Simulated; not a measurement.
System: ZrS₂ (space group P-3m1).

Computed with an electronic-structure code: plane-wave DFT, no spin polarisation; energies at scaled volumes of the given cell, shape and fractions fixed, counted from the fit's minimum, third-order Birch-Murnaghan fit. All runs: no spin polarisation.

```
       setting        value
        k mesh        8×8×5
   occupations  Fermi–Dirac
smearing width      0.05 eV
    potentials   built-in PAW
   wave cutoff       420 eV
density cutoff      1680 eV
```

Describe the result: the pressure against volume, with one curve for each functional. The cases: BLYP + D4; RPBE.

The fitted equilibrium volumes, smallest first, are BLYP + D4 23.861, RPBE 24.478 Å³/atom. The fitted bulk moduli, smallest first, are RPBE 82.2, BLYP + D4 88.8 GPa. For BLYP + D4, the pressure falls from 6.71 GPa at volume 22.34 Å³/atom to −4.30 GPa at 25.19 Å³/atom, and changes sign near 23.87 Å³/atom. For RPBE, the pressure falls from 9.05 GPa at volume 22.34 Å³/atom to −2.22 GPa at 25.19 Å³/atom, and changes sign near 24.48 Å³/atom.

BLYP + D4:
```json
{"volume (Å³/atom)": "22.34", "pressure (GPa)": "6.71"}
{"volume (Å³/atom)": "22.81", "pressure (GPa)": "4.38"}
{"volume (Å³/atom)": "23.29", "pressure (GPa)": "2.27"}
{"volume (Å³/atom)": "23.76", "pressure (GPa)": "0.37"}
{"volume (Å³/atom)": "24.24", "pressure (GPa)": "-1.35"}
{"volume (Å³/atom)": "24.71", "pressure (GPa)": "-2.90"}
{"volume (Å³/atom)": "25.19", "pressure (GPa)": "-4.30"}
```

RPBE:
```json
{"volume (Å³/atom)": "22.34", "pressure (GPa)": "9.05"}
{"volume (Å³/atom)": "22.81", "pressure (GPa)": "6.68"}
{"volume (Å³/atom)": "23.29", "pressure (GPa)": "4.53"}
{"volume (Å³/atom)": "23.76", "pressure (GPa)": "2.59"}
{"volume (Å³/atom)": "24.24", "pressure (GPa)": "0.82"}
{"volume (Å³/atom)": "24.71", "pressure (GPa)": "-0.77"}
{"volume (Å³/atom)": "25.19", "pressure (GPa)": "-2.22"}
```

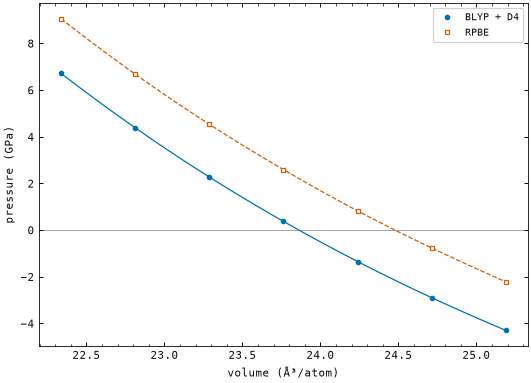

Keep in mind: the functional was run on potentials made for another functional; the atomic fractions, and in a volume scan the shape, are frozen while scaling, which makes layered, chain and framework solids too stiff.

Wall time of the runs with 3 atoms in the input: BLYP+D4 single point (7 runs), 1.1 to 1.6 s each; RPBE single point (7 runs), 1.1 to 1.6 s each; BLYP+D4 equation of state, 9.5 s; RPBE equation of state, 9.8 s. They ran on 2 threads of Arm Neoverse V2. Each time covers all that its run computed. The hosts were shared with other jobs. The program was a development build.
